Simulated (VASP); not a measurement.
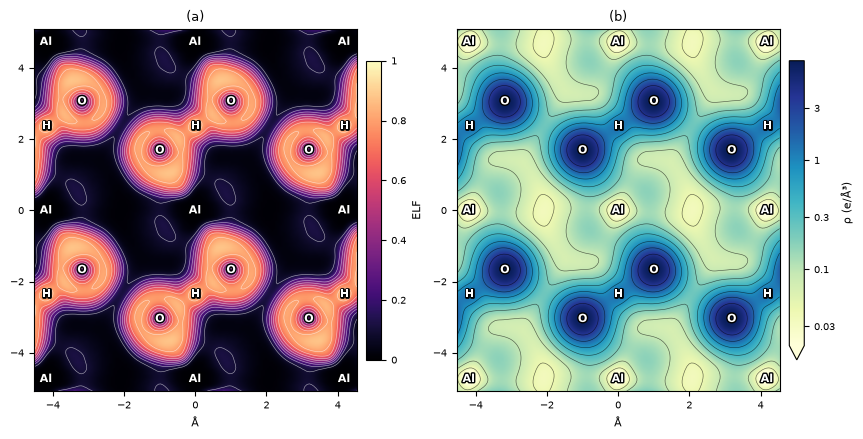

Figure 1: AlHO2. (a) ELF; (b) valence charge density (pseudo) on the (001) plane of the conventional cell.

Space group Pnnm; a structure from a database of computed crystals, not necessarily the ambient phase.

These are results of VASP Kohn-Sham DFT of a periodic cell, PBE, VASP PAW PBE potentials, recommended (VASP 6.6.1), not measurements.

Core electrons are frozen (PAW), and the valence fields are smoothed inside the atomic spheres.

> What does the map show?

- The plane passes through Al, H and O nuclei.
- O–H (1.21 Å): ρ at the midpoint is about 2.2 e/Å³; the ELF peaks at about 0.85 between the atoms.
- Al–O (1.96 Å): ρ is about 0.52 e/Å³ halfway; the ELF peaks at about 0.90 in the valence shell of O, 0.7 Å from its nucleus, and is about 0.80 at the midpoint.
- Between the atoms the lowest density in this plane is 0.03 e/Å³.

The PBE single point behind this (8 atoms in its input) needed 38 s of wall time on one MPI rank of Intel Xeon Platinum 8488C (Sapphire Rapids). Command: `mpirun -np 1 vasp_std > vasp.out`. The host was shared with other jobs.
